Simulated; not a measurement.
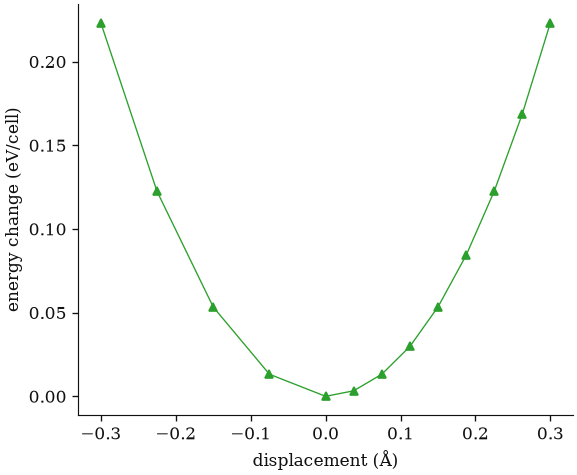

The plot gives the computed energy change against displacement for KCaCl₃, space group Pm-3m (No. 221).

Structure:
```xyz
5
Lattice="5.3058 0.0000 0.0000 0.0000 5.3058 0.0000 0.0000 0.0000 5.3058" Properties=species:S:1:pos:R:3 pbc="T T T"
K     0.0000    0.0000    0.0000
Ca    2.6529    2.6529    2.6529
Cl    0.0000    2.6529    2.6529
Cl    2.6529    0.0000    2.6529
Cl    2.6529    2.6529    0.0000
```

Method: all atoms of one element of a crystal moved along a line, all else fixed, by plane-wave density functional theory with PAW datasets, free energies less that of the undisturbed cell, pressure positive in compression; scalar-relativistic. Level: PBEsol, no spin polarisation.

```
       setting                                        value
   wave cutoff                                       420 eV
        k mesh                                        4×4×4
   occupations                                     Gaussian
smearing width                                      0.05 eV
       k shift                       (0, 0, 0) (mesh steps)
         start                                      relaxed
 moved element                                           Cl
     direction  (0.7071, 0.7071, 0) (Cartesian unit vector)
```

The points at displacement −0.225, −0.075, 0.15 and 0.3 follow from computed ones by symmetry.

From this curve and the settings, what does the calculation give for the force along the direction (sum over moved atoms), pressure and gap on the k mesh at the same points?

The force along the direction (sum over moved atoms) falls from 1.57 eV/Å at displacement −0.3000 Å to −1.57 eV/Å at 0.3000 Å, and changes sign near 0.000 Å. The pressure goes from 0.972 GPa at displacement −0.3000 Å to 0.972 GPa at 0.3000 Å, not monotonically, with a low of −0.002 GPa at 0.0000 Å. The gap on the k mesh stays open and runs from 4.741 eV at displacement −0.3000 Å to 4.741 eV at 0.3000 Å, with its largest value, 4.745 eV, at 0.1125 Å.

```csv
displacement (Å),force along the direction (sum over moved atoms) (eV/Å),pressure (GPa),gap on the k mesh (eV)
-0.3000,1.57,0.972,4.741
-0.2250,1.12,0.544,4.744
-0.1500,0.72,0.240,4.744
-0.0750,0.35,0.058,4.744
0.0000,0.00,-0.002,4.744
0.0375,-0.18,0.013,4.744
0.0750,-0.35,0.058,4.744
0.1125,-0.54,0.134,4.745
0.1500,-0.72,0.240,4.744
0.1875,-0.92,0.377,4.744
0.2250,-1.12,0.544,4.744
0.2625,-1.34,0.743,4.743
0.3000,-1.57,0.972,4.741
```

Time and hardware: 9 of the runs behind this (PBEsol single point; inputs of 5 atoms) needed 16 to 29 s of wall time each (median 23 s), on one thread of Intel Xeon at 2.5 GHz (Skylake/Cascade Lake). Launch command: `dft run input.yaml --threads 1 --pin off --max-ram 2560MiB --backend cpu --events-out ev --progress --plain --runs-dir out`. The hosts were shared, so the times are rough. The program was a development build.
